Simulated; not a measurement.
The structure in question:

```
CELL_PARAMETERS angstrom
6.89179 0.00000 0.00000
0.00000 6.89179 0.00000
0.00000 0.00000 4.28732
ATOMIC_POSITIONS crystal
Ta 0.60503 0.21629 0.50000
Ta 0.28371 0.10503 0.00000
Ta 0.71629 0.89497 0.00000
Ta 0.39497 0.78371 0.50000
N 0.50000 0.50000 0.50000
N 0.30705 0.09192 0.50000
N 0.40808 0.80705 0.00000
N 0.59192 0.19295 0.00000
N 0.69295 0.90808 0.50000
Ta 0.10503 0.71629 0.00000
Ta 0.78371 0.60503 0.50000
Ta 0.21629 0.39497 0.50000
Ta 0.89497 0.28371 0.00000
N 0.00000 0.00000 0.00000
N 0.80705 0.59192 0.00000
N 0.90808 0.30705 0.50000
N 0.09192 0.69295 0.50000
N 0.19295 0.40808 0.00000
```

**What crystal do these data define?**

The structure is one of Ta$_{4}$N$_{5}$. It belongs to space group I4/m (No. 87) and has a body-centred tetragonal lattice. Cell content 8 Ta, 10 N; Z = 2. Taking every contact within bonding distance, one finds Ta 10 and N 4 to 5 (mean 4.8). Some metal-metal contacts may not be counted.

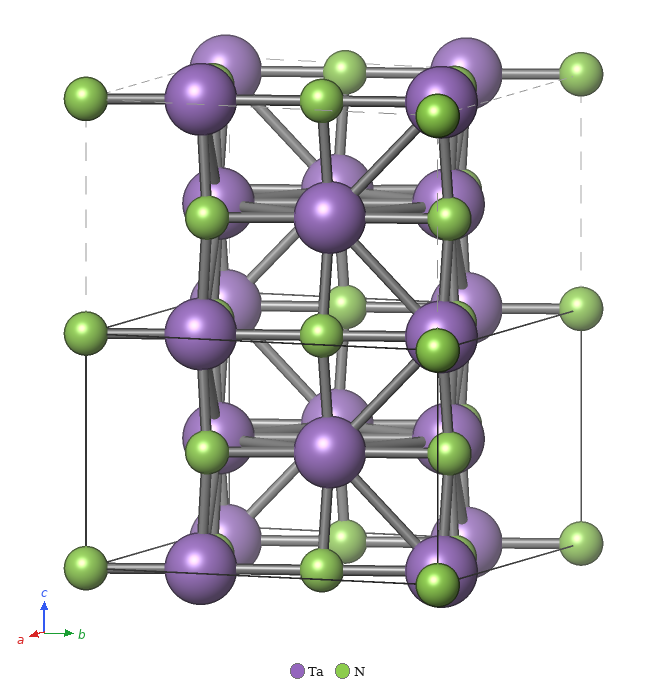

The crystal in a ball-and-stick representation, seen slightly off an axis. Solid lines give the conventional unit cell, repeated here 1×1×2 times.

The initial geometry was a structure listed in the Materials Project. The geometry was optimised with DFT PBE, scalar-relativistic, plane waves, PAW.

Time and hardware: the PBE cell relaxation behind this (9 atoms in its input) took 6.8 min on one thread of Intel Xeon Platinum 8259CL (Skylake/Cascade Lake), with a peak memory of 0.8 GiB. Command: `dft run input.yaml --threads 1 --pin off --max-ram 2560MiB --backend cpu --events-out ev --progress --plain --runs-dir out`. The host was shared with other jobs. The program was a development build.
